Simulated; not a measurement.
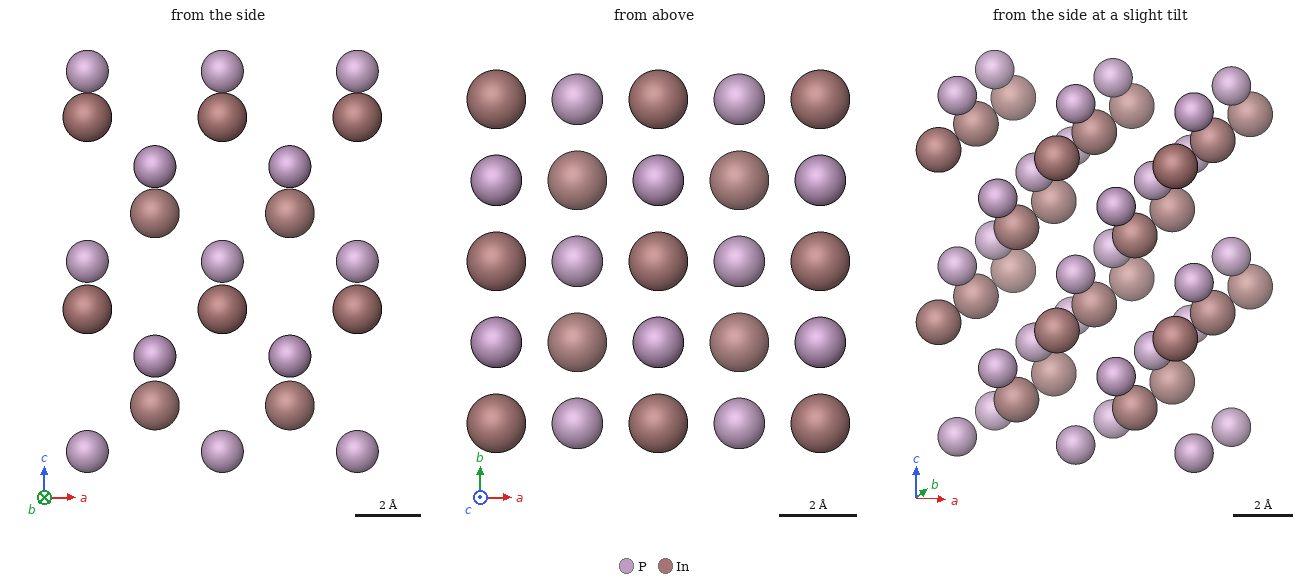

A spheres-only picture of a periodic slab, seen from the side, from above and from the side at a slight tilt. The surface normal points up in side views; the vacuum is left out. 2×2 cells are drawn in the plane, with atoms at the edges repeated.

The cell holds 4 In, 5 P. The slab was cut from bulk InP (F-43m).

Q: What do the upper and lower surfaces expose?

A: The top face ends in P, the bottom face in P. The two faces are alike.

Q: What is its extent along the surface normal?

A: About 12 Å from the lowest to the highest atom.

Q: Go down through the slab and list the planes.

A: Nine planes: P / In / P / In / P / In / P / In / P.

Q: Name the surface by its Miller indices.

A: (1 0 0).

The starting point was a structure based on an entry of the Crystallography Open Database, from which, or from its relaxed cell, a slab was cut. The atoms were relaxed in a fixed cell with the program, DFT PBE, scalar-relativistic, plane waves, PAW.

The PBE relaxation behind this (9 atoms in its input) took 3.9 min of wall time on one thread of Intel Xeon at 2.7 GHz, with a peak memory of 0.81 GiB. The host was shared, and the program was a development build.
